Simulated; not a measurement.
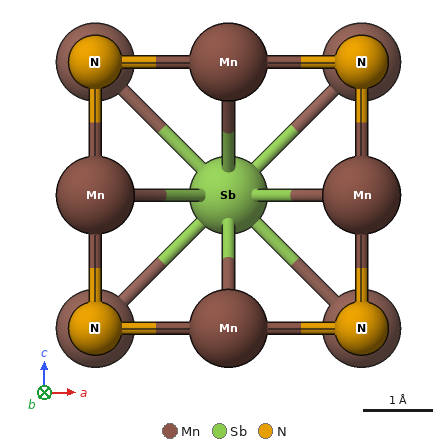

Structure drawing (ball-and-stick), viewed along the b axis. The lines enclose the conventional unit cell; boundary atoms appear with their images.

Cell constants: a = 3.904 Å, b = 3.904 Å, c = 3.904 Å, α = 90.00°, β = 90.00°, γ = 90.00°.

The composition is Mn$_{3}$SbN.

Q: Give the coordination environment of Sb.

A: Each Sb has twelve Mn in a cuboctahedral arrangement at about 2.8 Å. Not all metal-metal contacts are counted.

Q: What kind of network do the bonds form?

A: The bonds build a three-dimensional framework.

It goes back to a structure listed in the Materials Project. Earlier steps of the study may have refined or changed the cell and positions. It was the input of a calculation with the program.

The run behind this (5 atoms in its input, 2 SCF iterations) took 90 s on one thread of Arm Neoverse V2. The host was shared with other jobs. The program was a development build.
